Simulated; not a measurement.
CaAsH₅O₆

CaAsH₅O₆, 52 atoms, a = 6.71 Å, b = 15.44 Å, c = 6.07 Å, α = 90.00°, β = 121.00°, γ = 90.00°.

Space group Cc; a structure from a database of computed crystals, not necessarily the ambient phase; not relaxed (largest force 1.1 eV/Å); computed pressure about −5 GPa in this cell.

All numbers below come from DFT, r2SCAN, plane-wave PAW, default files, scalar-relativistic.

> Predict the valence pseudo-density and electron localisation function between the atoms.

O–H (0.99 Å): ρ is about 3.7 e/Å³ halfway; the ELF climbs to about 1 towards the hydrogen, as it does in any bond to H; an ordinary covalent bond to hydrogen.
Ca–O (2.38 Å): the density is about 0.23 e/Å³ at the midpoint; the ELF is about 0.05 at the midpoint: a largely ionic contact.
As–O (1.79 Å): ρ at the midpoint is about 1.1 e/Å³; the ELF peaks at about 0.80 between the atoms, as expected for a polar covalent bond.

> Metal or insulator at this level of theory?

It is gapped, with a Kohn–Sham gap of 4.7 eV on the k-point mesh (the band edges may lie off the mesh, which would make the gap smaller).

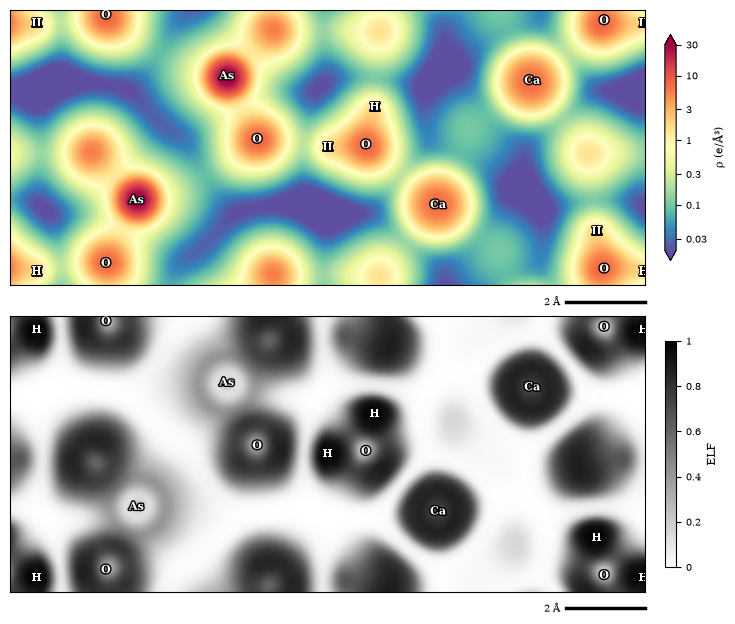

Computed valence pseudo-density and electron localisation function on the (101̄) plane of the conventional cell, in this order. Atoms just off the plane (H, 0.5 Å away and O, 0.3 Å away) can leave unmarked features too.

The density is the valence pseudo-density of a PAW calculation; it isn't the true density close to the nuclei.

The run behind this (26 atoms in its input) took 6.7 min on one thread of Arm Neoverse V1. Command: `dft run input.yaml --threads 1 --pin off --max-ram 2560MiB --backend cpu --events-out ev --progress --plain --runs-dir out`. The host was shared, so the time is rough. The program was a development build.
